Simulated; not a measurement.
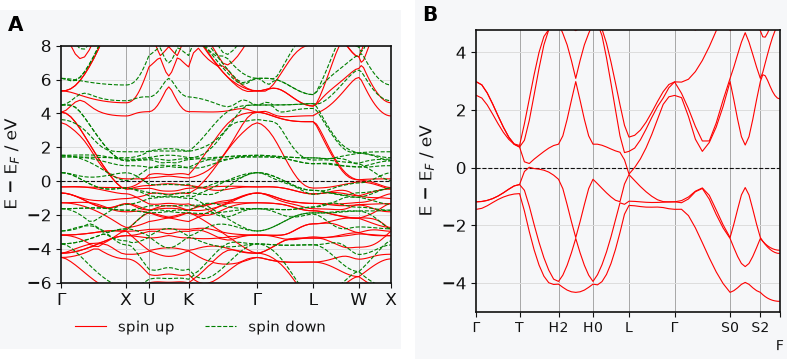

Two computed band structures (energies from the Fermi level, put mid-gap where there is a gap).

Match each plot to its system.
1. Fe₃Si, space group Fm-3m (No. 225), 4 atoms in the cell; PBE, the program
2. Bi, space group R-3m, 2 atoms in the cell; PBE, the program

Answer. A is 1 (Fe₃Si: metal, path Γ–X–U–K–Γ–L–W–X); B is 2 (Bi: metal, path Γ–T–H2–H0–L–Γ–S0–S2–F).

Of two timed runs behind this, the shorter took 21 s of wall time and the longer 4.9 min, on one thread of AMD EPYC 7R13 (Zen 3) or Intel Xeon Platinum 8375C (Ice Lake). Shared hosts; development build.
